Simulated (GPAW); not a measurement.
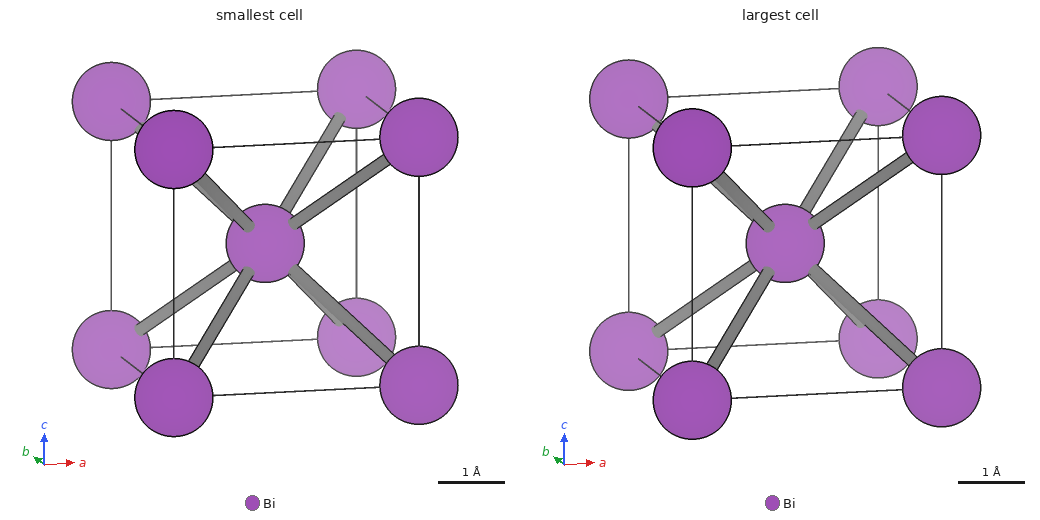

Bi, body-centred cubic (W type), space group Im-3m (No. 229), relaxed (cell and atoms, zero pressure) with five choices of dispersion term on top of PBEsol; the smallest and the largest of the relaxed conventional cells are drawn to one scale (sticks follow a distance rule). The start was a structure listed in the Materials Project. This isn't the form of Bi at room conditions, which is rhombohedral.

Alike in all runs: GPAW 26.7.0; functional PBEsol; potentials PAW data sets generated in the run's folder for this functional; cutoff 600 eV; k mesh 9 × 9 × 9 on the run's cell of 1 atom; occupations fermi-dirac, width 0.05 eV; no spin polarisation; no spin-orbit coupling. All runs are metallic.

```tsv
level	volume (Å³/atom)	a (Å)
none	29.95	3.913
D3(BJ)-ATM	28.60	3.853
D4	29.04	3.873
D3(BJ)	?	?
D3	29.27	3.883
```

> What does D3(BJ) give?

Volume 28.44 Å³/atom; a 3.846 Å. That is the smallest volume of all.

> Order the levels by the relaxed volume, smallest first.

D3(BJ) (28.44 Å³/atom), D3(BJ)-ATM (28.60 Å³/atom), D4 (29.04 Å³/atom), D3 (29.27 Å³/atom), none (29.95 Å³/atom). Rows within a few tenths of a per cent can't be told apart.

Caveat: the grids may change between steps; pairwise dispersion terms can overbind metals strongly; spin-orbit coupling is left out, which matters for Bi, in volumes and forces too.

Timing: 5 timed runs behind this took 27 to 37 s of wall time each (median 34 s), on one thread of Intel Xeon Platinum 8488C (Sapphire Rapids). For example: PBEsol+D4 cell relaxation, 27 s; PBEsol+D3 cell relaxation, 32 s; PBEsol+D3(BJ) cell relaxation, 36 s; PBEsol cell relaxation, 37 s. The times give a sense of scale, and aren't a controlled comparison. The hosts were shared with other jobs, which can slow a run.
